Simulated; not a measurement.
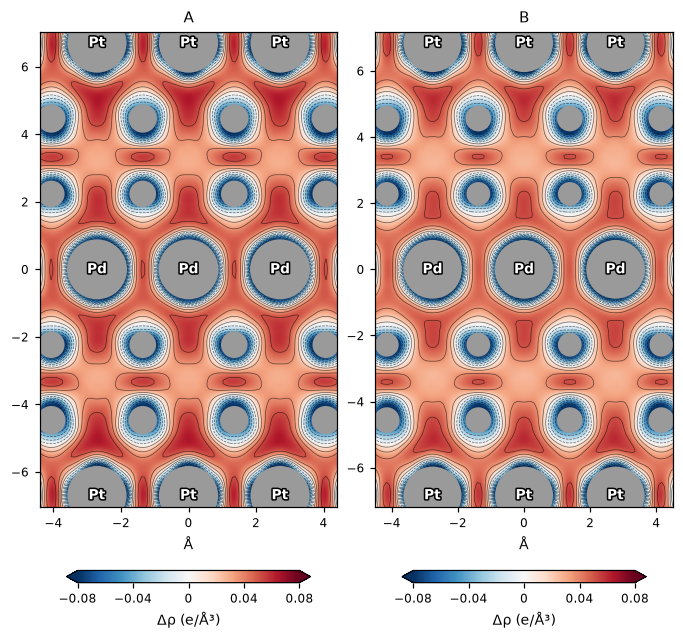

PdPt: deformation density on the (100) plane of the conventional cell at two volumes, with the same fractional coordinates and one colour scale. Grey discs cover the cores. Panel A has 94 % of the volume of panel B.

Space group R-3m. The cell comes from a database of computed structures, not from a measurement.

Method: DFT PBE, scalar-relativistic, plane waves, PAW.

### How do bonds, bonding charge and pressure respond to this change of volume?

From B to A, Pd–Pd goes from 2.77 to 2.71 Å, and Δρ at its midpoint from +0.050 to +0.053 e/Å³.
- From B to A, Pt–Pt goes from 2.77 to 2.71 Å, and Δρ at its midpoint from +0.058 to +0.063 e/Å³.
- The pressure is 4 GPa in B and 21 GPa in A.
- The rearranged charge is 0.36 e an atom in B and 0.36 e in A.

Timing: two timed runs behind this (inputs of 2 atoms) needed 16 s of wall time each, on one thread of Intel Xeon 6975P-C (Granite Rapids). The hosts were shared, and the program was a development build.
